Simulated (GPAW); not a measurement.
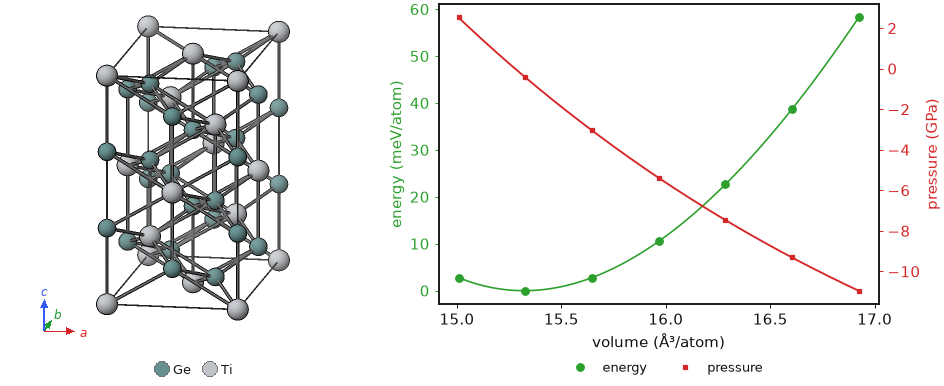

The figure shows the energy and pressure against volume for TiGe₂, space group Fddd (No. 70). The conventional cell is drawn beside the plot.

Structure:
```
Ge Ti
1.0
     0.00000    4.29700    4.43200
     2.51500    0.00000    4.43200
     2.51500    4.29700    0.00000
Ge Ti
4 2
Direct
  0.91700 0.91700 0.58300
  0.58300 0.58300 0.91700
  0.33300 0.33300 0.66700
  0.66700 0.66700 0.33300
  0.25000 0.25000 0.25000
  0.00000 0.00000 0.00000
```

Method: PAW DFT in plane waves, on a grid or in atomic orbitals, no spin polarisation; energies at scaled volumes of the given cell, shape and fractions fixed, counted from the fit's minimum, third-order Birch-Murnaghan fit (GPAW 26.7.0). Level: LDA.

- k mesh: 5×5×5
- occupations: Fermi–Dirac
- smearing width: 0.05 eV
- potentials: GPAW PAW data sets (gpaw data 1.2.1)
- wave cutoff: 600 eV
- program settings: basis pw

Question: What equilibrium volume and bulk modulus follow from the curve?

Answer: A third-order Birch–Murnaghan fit gives V0 = 15.32 Å³/atom, B0 = 134 GPa and B′ = 4.6.

Question: Read off the course of the pressure.

Answer: It falls from 2.53 GPa at volume 15.01 Å³/atom to −10.95 GPa at 16.92 Å³/atom, and changes sign near 15.28 Å³/atom.

Caveats: the atomic fractions, and in a volume scan the shape, are frozen while scaling, which makes layered, chain and framework solids too stiff.

Cost: the LDA equation of state behind this (6 atoms in its input) took 15 min of wall time on one thread of Arm Neoverse V1. The host was shared with other jobs, which can slow a run.
